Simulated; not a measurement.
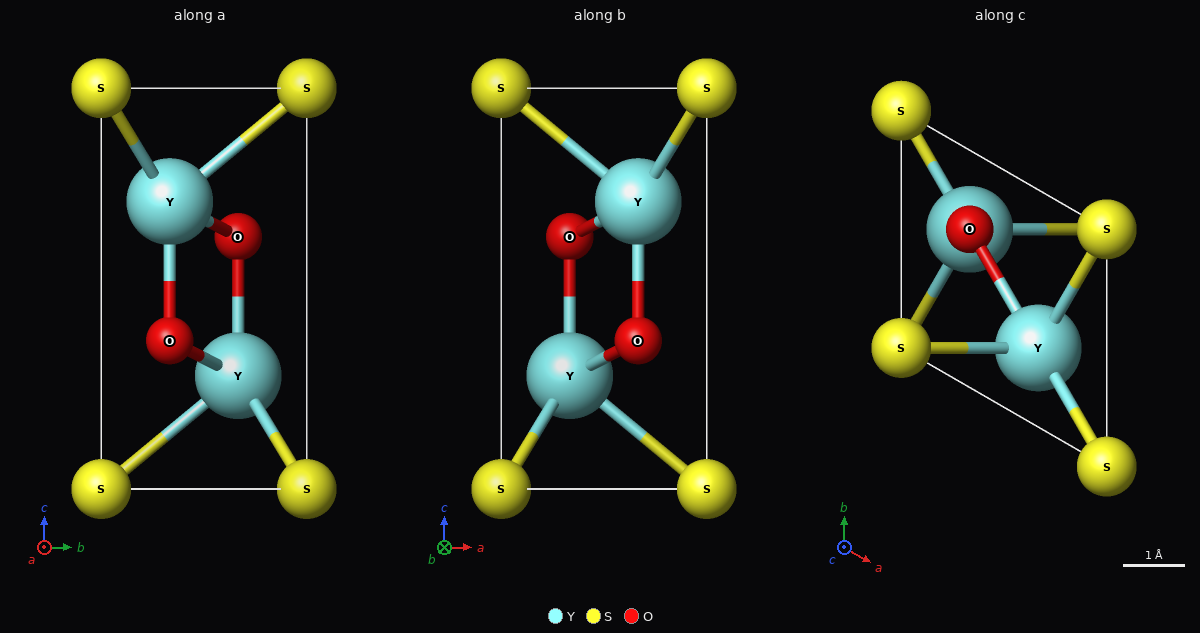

This ball-and-stick model is shown along the a axis, along the b axis and along the c axis. One conventional unit cell is framed, with atoms on its boundary repeated.

Contacts drawn as bonds: O–Y up to 2.88 Å, S–Y up to 3.69 Å (cut-off distances).

The composition is Y2SO2.

> Which known structure type is this?

La₂O₂S type.

> Describe the bonded network.

The bonds build a three-dimensional framework.

Its origin is a structure listed in the Materials Project. The cell was then strained or its atoms displaced on purpose. It was run through an electronic-structure code as a DFT input.

At this level of theory the cell isn't at rest (stretched, at -13 GPa), so its distances can differ from those at equilibrium, the more so the softer the solid.

Cost: the LDA single point behind this (5 atoms in its input) needed 11 s (wall time) on one thread (processor not recorded). The program was a development build.
